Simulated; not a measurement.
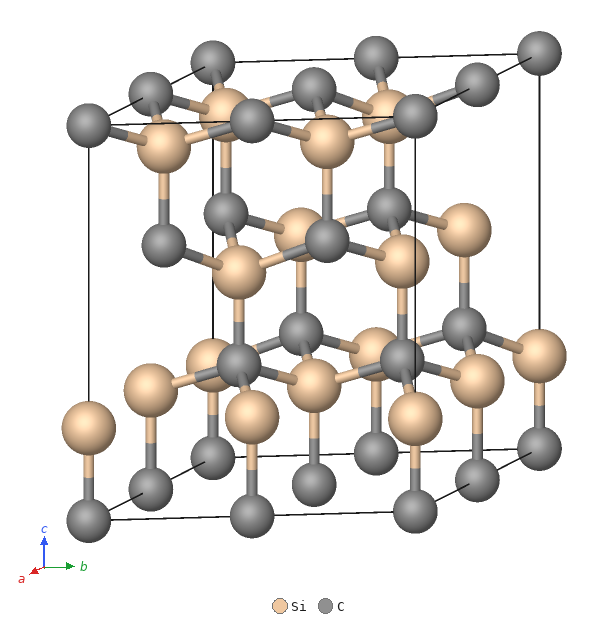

Ball-and-stick model, viewed slightly off an axis. The conventional unit cell is outlined; an atom on or near a face, edge or corner is repeated at each equivalent position.

The lattice constants are a = 6.16 Å, b = 6.16 Å, c = 7.55 Å, α = 90.00°, β = 90.00°, γ = 120.00°.

The composition is SiC.

Question: What lattice type does the structure have?

Answer: Rhombohedral (trigonal R) lattice; the crystal system is trigonal.

Question: Describe the environment of the Si atoms.

Answer: Four C in a distorted tetrahedral arrangement at about 1.8 to 1.9 Å.

Question: Which atoms are bonded to C?

Answer: Four Si in a distorted tetrahedral arrangement at about 1.8 to 1.9 Å.

Question: Is the bonded network molecular, chain-like, layered or three-dimensional?

Answer: The bonds build a three-dimensional framework.

It goes back to a structure as deposited in the Crystallography Open Database. The cell was then strained or its atoms displaced on purpose. It was run through an electronic-structure code as a DFT input.

At this level of theory the run's own cell isn't at rest (force components up to 2.2 eV/Å), so its distances can differ from those at equilibrium, the more so the softer the solid.

Time and hardware: the r2SCAN single point behind this (8 atoms in its input) took 15 s of wall time on one thread of Intel Xeon Platinum 8259CL (Skylake/Cascade Lake), with a peak memory of 0.5 GiB. Launch command: `dft run input.yaml --threads 1 --pin off --max-ram 2560MiB --backend cpu --events-out ev --progress --plain --runs-dir out`. The host was shared, and the program was a development build.
